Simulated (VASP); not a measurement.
# GaAs: a changed input and its effect

System: GaAs (I-4m2, 2 atoms in the cell).
Method of run 1: DFT, PBE, plane waves, PAW (VASP 6.6.1).

The structure derives from an entry of the Crystallography Open Database. The geometry comes from this level: r2SCAN (a point of a series of strains). 

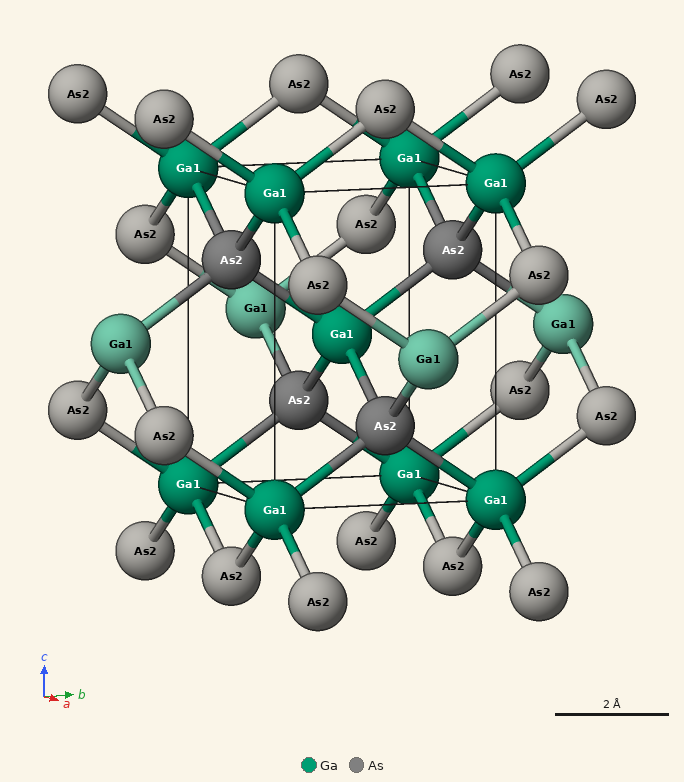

Fig. 1: The structure (ball-and-stick view of the cell 2 times as large as that of the calculation, set on its symmetry axes, seen slightly off an axis; neighbours outside the cell are drawn fainter; atoms are numbered from 1 in the order of the input). Near neighbours in the crystal (not all of them lie inside the picture): Ga has 4 As at 2.54 Å; As has 4 Ga at 2.54 Å.

### INCAR, run 1
```
ENCUT = 520.000000
SIGMA = 0.020000
EDIFF = 1.00e-07
GGA = PE
PREC = Accurate
IBRION = -1
ISIF = 2
ISMEAR = -1
NBANDS = 16
NELM = 120
NSW = 0
LASPH = .TRUE.
LCHARG = .FALSE.
LWAVE = .FALSE.
LREAL = .FALSE.
```

### KPOINTS, run 1
```
KPOINTS created by Atomic Simulation Environment
0
Gamma
8 8 8
0 0 0
```

### KPOINTS_OPT, run 1
```
special points
7
Reciprocal
0.0000000000 0.0000000000 0.0000000000 1
-0.5000000000 -0.5000000000 0.0000000000 1
-0.3750000000 -0.3750000000 0.2500000000 1
-0.3750000000 0.0000000000 0.3750000000 1
0.0000000000 0.0000000000 0.5000000000 1
-0.5000000000 -0.2500000000 0.2500000000 1
-0.0201820000 0.0000000000 -0.0201820000 1
```

### POSCAR, run 1
```
Ga As
 1.0000000000000000
     0.0000000000000000    2.9866362998999998    2.8330831910000001
     2.9866362998999998    0.0000000000000000    2.8330831910000001
     2.9866362998999998    2.9866362998999998    0.0000000000000000
 Ga  As
   1   1
Cartesian
  0.0000000000000000  0.0000000000000000  0.0000000000000000
  1.4933181499499997  1.4933181499499997  1.4165415955000000
```

Command:
```bash
mpirun -np 1 vasp_std
```

Hardware: 1 CPU thread, shared host.

### OSZICAR and lines of OUTCAR (run 1)
```
N       E                     dE             d eps       ncg     rms          rms(c)
DAV:   1     0.819477616781E+02    0.81948E+02   -0.88972E+03  1968   0.146E+03
DAV:   2    -0.163753535121E+01   -0.83585E+02   -0.80097E+02  2192   0.308E+02
DAV:   3    -0.825387386076E+01   -0.66163E+01   -0.65962E+01  2336   0.658E+01
DAV:   4    -0.836345288422E+01   -0.10958E+00   -0.10957E+00  2304   0.941E+00
DAV:   5    -0.836495540752E+01   -0.15025E-02   -0.15025E-02  2416   0.982E-01    0.259E+00
DAV:   6    -0.823726579703E+01    0.12769E+00   -0.21143E-01  2856   0.703E+00    0.153E+00
DAV:   7    -0.822379264131E+01    0.13473E-01   -0.51066E-02  2280   0.150E+00    0.545E-01
DAV:   8    -0.822475030954E+01   -0.95767E-03   -0.89808E-03  2224   0.103E+00    0.820E-02
DAV:   9    -0.822515752707E+01   -0.40722E-03   -0.90537E-04  2456   0.380E-01    0.536E-02
DAV:  10    -0.822522527187E+01   -0.67745E-04   -0.63971E-05  2488   0.659E-02    0.290E-02
DAV:  11    -0.822528183312E+01   -0.56561E-04   -0.84765E-05  2160   0.654E-02    0.454E-03
DAV:  12    -0.822528217585E+01   -0.34273E-06   -0.13883E-06  2408   0.138E-02    0.208E-03
DAV:  13    -0.822528267862E+01   -0.50277E-06   -0.58799E-07  2336   0.574E-03    0.576E-04
DAV:  14    -0.822528268577E+01   -0.71536E-08   -0.15890E-08  1896   0.129E-03
   1 F= -.82252827E+01 E0= -.82252799E+01  d E =-.563527E-05
       N       E                     dE             ncg
DAV:   1     0.125440298865E+04   -0.34508E+04      240
DAV:   2     0.674262175237E+03   -0.58014E+03      264
DAV:   3     0.631544109477E+03   -0.42718E+02      264
DAV:   4     0.630902470620E+03   -0.64164E+00      288
DAV:   5     0.630893623143E+03   -0.88475E-02      280
DAV:   6     0.630893237133E+03   -0.38601E-03      352
DAV:   7     0.630893236319E+03   -0.81408E-06      280
DAV:   8     0.630893236310E+03   -0.92919E-08      240
[... from OUTCAR:]
   NELECT =      18.0000    total number of electrons
 E-fermi :   3.0036
  free  energy   TOTEN  =        -8.2252826858 eV
  energy  without entropy=       -8.2252770505  energy(sigma->0) =       -8.22527987
```

For run 2 the input was changed thus:
```diff
-GGA = PE
+ALGO = Normal
+METAGGA = R2SCAN
-LCHARG = .FALSE.
+LCHARG = .TRUE.
+LELF = .TRUE.
```

Predict how the results change.

The total energies belong to different methods, so their difference says nothing on which is more stable or more accurate. The pressure goes from −3.18 to −5.89 GPa. The functional changes from PBE to R2SCAN. The SCF takes 15 iterations against 14.

### OSZICAR and lines of OUTCAR (run 2)
```
N       E                     dE             d eps       ncg     rms          rms(c)
DAV:   1     0.635871230042E+02    0.63587E+02   -0.91394E+03  1968   0.150E+03
DAV:   2    -0.220897638272E+02   -0.85677E+02   -0.82102E+02  2192   0.317E+02
DAV:   3    -0.289458098526E+02   -0.68560E+01   -0.68357E+01  2352   0.680E+01
DAV:   4    -0.290583678387E+02   -0.11256E+00   -0.11255E+00  2312   0.968E+00
DAV:   5    -0.290598505800E+02   -0.14827E-02   -0.14827E-02  2408   0.998E-01    0.283E+00
DAV:   6    -0.269334781075E+02    0.21264E+01   -0.50972E-01  2016   0.123E+01    0.172E+00
DAV:   7    -0.269292337278E+02    0.42444E-02   -0.13910E-01  2208   0.312E+00    0.775E-01
[...]
   1 F= -.26933607E+02 E0= -.26933574E+02  d E =-.655885E-04
       N       E                     dE             ncg
DAV:   1     0.120519087574E+04   -0.35000E+04      240
DAV:   2     0.605631878429E+03   -0.59956E+03      264
DAV:   3     0.561331536169E+03   -0.44300E+02      272
DAV:   4     0.560658258628E+03   -0.67328E+00      288
DAV:   5     0.560648076568E+03   -0.10182E-01      280
DAV:   6     0.560647622337E+03   -0.45423E-03      360
DAV:   7     0.560647621330E+03   -0.10071E-05      280
DAV:   8     0.560647621320E+03   -0.98876E-08      240
[... from OUTCAR:]
   NELECT =      18.0000    total number of electrons
 E-fermi :   2.8262
  free  energy   TOTEN  =       -26.9336070242 eV
  energy  without entropy=      -26.9335414357  energy(sigma->0) =      -26.93357423
```

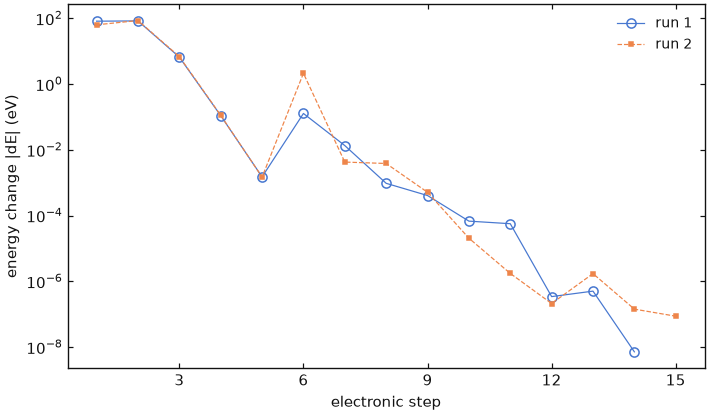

Fig. 2: Convergence of the two runs: energy change |dE| against the electronic step. Run 1 takes 14 steps in all, and run 2 takes 15.

### The two runs side by side

| quantity | run 1 | run 2 |
| --- | --- | --- |
| outcome | converged | converged |
| free energy per atom (eV) | −4.1126 | −13.4668 |
| pressure (GPa) | −3.18 | −5.89 |
| largest force (eV/Å) | 0.000 | 0.000 |
| SCF iterations | 14 | 15 |
| irreducible k-points | 59 | 59 |

For run 2: The cell is under a tension of 5.9 GPa at this level, so it is not at its volume of zero pressure.

Wall times with 2 atoms in the input: PBE single point, 46 s; r2SCAN single point, 2.3 min. They ran on one MPI rank of Intel Xeon Platinum 8488C. The times give a sense of scale, and aren't a controlled comparison. The machines were shared with other jobs, which can slow a run.
